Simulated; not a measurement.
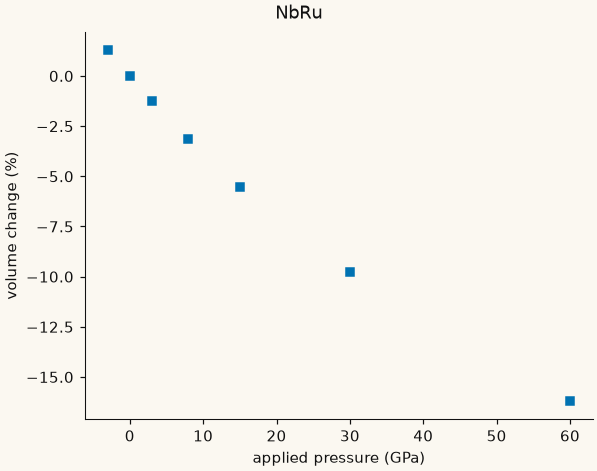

The figure shows the volume change against applied pressure for NbRu, space group P4/mmm (No. 123).

The given structure:
```yaml
crystal:
  lattice:
    - [3.05912, 0.00000, 0.00000]
    - [0.00000, 3.05912, 0.00000]
    - [0.00000, 0.00000, 3.41670]
  atoms:
    - { symbol: Nb, position: [0.00000, 0.00000, 0.00000] }
    - { symbol: Ru, position: [0.50000, 0.50000, 0.50000] }
```

Computed with an electronic-structure code: volume, enthalpy and cell of a crystal along a series of hydrostatic pressures at zero temperature, keeping its symmetry; changes are against the given cell; the k mesh follows the cell and the gap; plane waves with PAW datasets, Γ-centred k mesh; energies extrapolated to zero smearing. Level: PBE, no spin polarisation.

```csv
setting,value
wave cutoff,420 eV
occupations,Gaussian
k mesh at zero pressure,14×14×12
smearing width at zero pressure,0.1 eV
```

From this curve and the settings, what does the calculation give for the change of a, change of c and enthalpy change at the same points?

The change of a falls from 0.41 % at applied pressure −3 GPa to −6.01 % at 60 GPa. The change of c falls from 0.48 % at applied pressure −3 GPa to −5.16 % at 60 GPa. The enthalpy change rises from −0.30 eV/atom at applied pressure −3 GPa to 5.43 eV/atom at 60 GPa.

| applied pressure (GPa) | change of a (%) | change of c (%) | enthalpy change (eV/atom) |
| --- | --- | --- | --- |
| −3 | 0.41 | 0.48 | −0.30 |
| 0 | 0.00 | 0.00 | 0.00 |
| 3 | −0.42 | −0.40 | 0.30 |
| 8 | −1.08 | −1.02 | 0.79 |
| 15 | −1.90 | −1.82 | 1.45 |
| 30 | −3.49 | −3.12 | 2.83 |
| 60 | −6.01 | −5.16 | 5.43 |

Note: far from the equilibrium volume.

Cost: 7 timed runs behind this (inputs of 2 atoms) took 5.2 to 38 s of wall time each (median 32 s), on one thread of AMD EPYC 9R45 (Zen 5), where recorded. For example: PBE cell relaxation, 5.2 s. Some hosts were shared, so the times are rough. The program was a development build.
